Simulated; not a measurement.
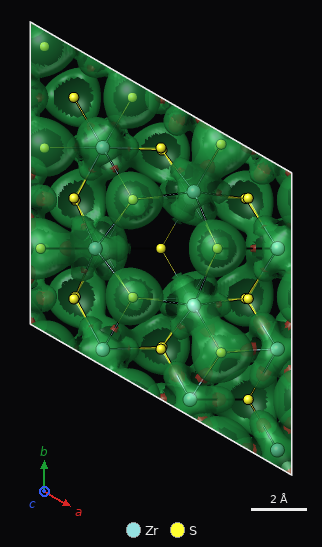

Figure. A sulfur vacancy in ZrS2 (54-site supercell, charge +1 at the neutral defect's positions). Change of density from the neutral defect, for each electron removed, positive where density is lost: green surfaces at +0.0015 and red ones at −0.0015 1/Å³, in the supercell (defect at the centre) seen along the c axis (the regions close to the nuclei are left out). Cores are masked to 1.0 Å (Zr) and 0.7 Å (S).

Host space group P-3m1; k mesh 3×3×1, Gaussian smearing of 0.05 eV; spin-polarised; the charge is compensated by a uniform background, with no correction for the cell's size. The host cell comes from a database of computed structures, not from a measurement. The defect started at one place with small seeded moments; other sites and spin states weren't tried.

Level of theory: DFT PBE, scalar-relativistic, plane waves, PAW.

In a PAW calculation such maps are meaningful between the atoms, not at the nuclei.

### Does the defect hold the charge?

The map is the change of the whole density, so it holds the host's screening as well as the carrier: about 15 % of it stands above the even share that like atoms far from the site hold, and under 10 % lies on the three atoms within 3.0 Å of the site, out of 53. Shares are sums over atomic cells sized by the Bader volumes. Neither charge state keeps a moment in this calculation; in the one with an odd electron count both spins share partly filled bands, which isn't shown to be the ground state. The charged cell has no gap at its Fermi level and the moment changes by less than the charge: the charge is exchanged largely with partly filled bands or levels, so in this small cell it isn't a clean charge state of the defect, whatever the isolated defect does. The neutral cell has no gap at its Fermi level: its highest electrons sit in a partly filled band, so moments needn't be whole; PBE's narrow gaps, its spreading of carriers and the small cell can add to this.

Timing: 4 timed runs behind this (inputs of 53 to 54 atoms) needed 22 s to 24 min of wall time each, on 8 threads of Arm Neoverse N1. Launch command: `dft run input.yaml --threads 8 --pin off --max-ram 16384MiB --backend cpu --events-out ev --progress --plain --runs-dir out`. The machines were shared with other jobs. The program was a development build.
